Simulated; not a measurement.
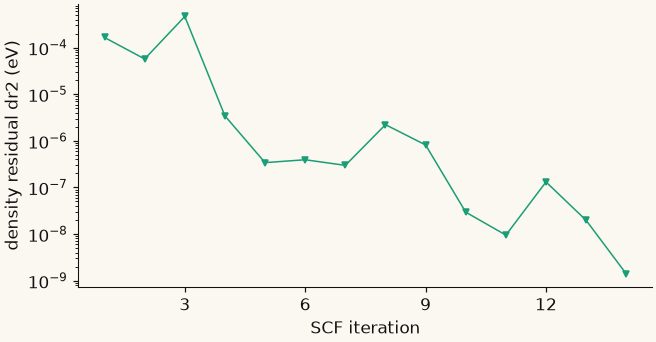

The plot shows the SCF iterations of a calculation: density residual dr2. The run starts from the density of an earlier run.

Program: an electronic-structure code.

```
crystal:
  lattice:
    - [1.5221224639, 0.8787978143, 5.9640704712]
    - [-1.5221224639, 0.8787978143, 5.9640704712]
    - [0.0, -1.7575956286, 5.9640704712]
  atoms:
    - { symbol: K, position: [0.0, 0.0, 0.0] }
    - { symbol: Cr, position: [0.5, 0.5, 0.5], spin: 2.69, spin_axis: [1.0, 1.0, 1.0] }
    - { symbol: O, position: [0.2241, 0.2241, 0.2241] }
    - { symbol: O, position: [0.7759, 0.7759, 0.7759] }
basis:
  ecutwfc: 420
  ecutrho_ratio: 4
kpoints:
  mp_grid: { grid: [14, 14, 14] }
hamiltonian:
  xc: pbe
scf:
  occupations: { method: gaussian, width: 0.05 }
  lower_state_search: "off"
  convergence: { dr2_threshold: 1.0e-09 }
output:
  forces: true
  stress: true
  eigenvalues: true
  populations: true
magnetization:
  noncollinear: true
  spin_orbit: true
checkpoint:
  read: start.run
  write: ck
  compress: false
  write_wavefunctions: false
  write_every: 100000
```

Run as:
```bash
dft run input.yaml --threads 4 --pin off --max-ram 9216MiB --backend cpu --events-out ev --progress --plain --runs-dir out
```

Was self-consistency reached?

Answer. It did not finish: the time limit cut it off after 14 iterations. The residual is still falling at the last step (down to 1.4 × 10⁻⁹).

Read the residual at the first and at the last step drawn.

Answer. It starts near 2 × 10⁻⁴ and ends near 10⁻⁹ eV.

Cost: a run of the PBE single point with spin-orbit coupling behind this (4 atoms in its input) was stopped at its time limit after 5.9 min of wall time on 4 threads of Arm Neoverse V2, with a peak memory of 4 GiB. The host was shared, and the program was a development build.
